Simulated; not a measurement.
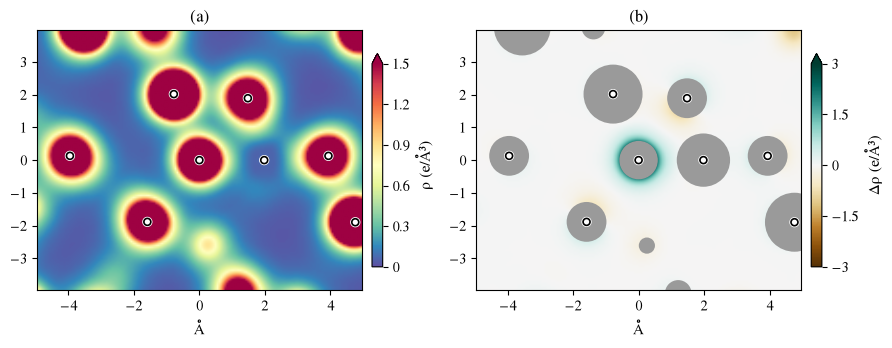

A point defect in AlIn2N3, in a 48-site supercell (relaxed): (a) valence pseudo-density and (b) its difference from the perfect crystal, on a plane through the defect site (centre) and two of its neighbours; periodic copies of the defect may show near the edges. Circles mark nuclei; grey discs cover the cores in (b).

Host space group Cmc2_1; k mesh 2×2×2, Gaussian smearing of 0.05 eV; spin-polarised. The host cell comes from a database of computed structures, not from a measurement. Periodic copies of the defect are only 8.1 Å apart, so its states may overlap. The defect started at one place with small seeded moments; other sites and spin states weren't tried.

These are results of DFT PBE, scalar-relativistic, plane waves, PAW, not measurements.

Question: Which defect is it: an indium vacancy, interstitial O or an aluminium vacancy?

Answer: Interstitial O: the cell holds an extra atom off the host sites. Counted by group (filled d shells left out), the cell holds 6 valence electrons more than the perfect one, and no moment.

Run times: 110 s (neutral defect) and 4.6 s (perfect supercell), on 4 threads of AMD EPYC 9R45 96-Core Processor (Zen 5), with other jobs on the host.
